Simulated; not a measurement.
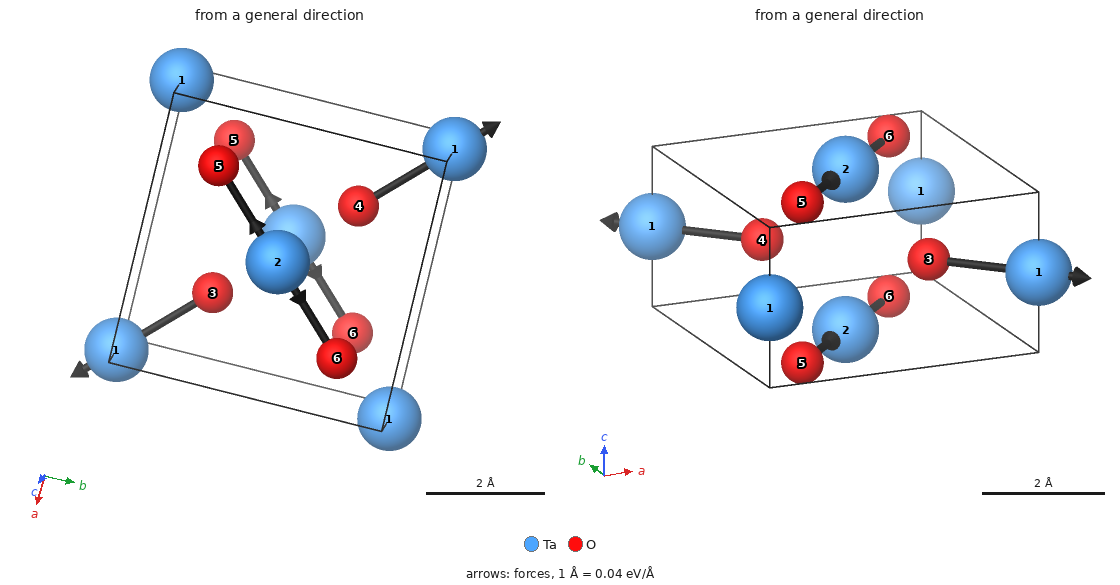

A spheres-only rendering, viewed from two general directions. The simulation cell is outlined; an atom on or near a face, edge or corner is repeated at each equivalent position. The arrows are the computed forces on the atoms.

System: TaO₂. Level of theory and settings: unnamed code, DFT r2SCAN, scalar-relativistic, plane waves, PAW, a cutoff energy of 500 eV, k-points on a 10×10×16 grid, Gaussian smearing of 0.15 eV, no spin polarisation.

Question: Could this be the end point of a relaxation?

Answer: No. The atoms still feel forces of up to about 0.1 eV/Å, above a usual threshold of 0.01 to 0.03 eV/Å.

Question: Find the atom with the largest force.

Answer: All O atoms, about 0.1 eV/Å.

Provenance: a structure listed in the Materials Project. The cell was then strained or its atoms displaced on purpose. The program was used for an electronic-structure calculation on it.

Timing: the r2SCAN single point behind this (6 atoms in its input) took 47 s (wall time) on 2 threads of Intel Xeon at 2.5 GHz (Skylake/Cascade Lake), with a peak memory of 0.75 GiB. The host was shared with other jobs. The program was a development build.
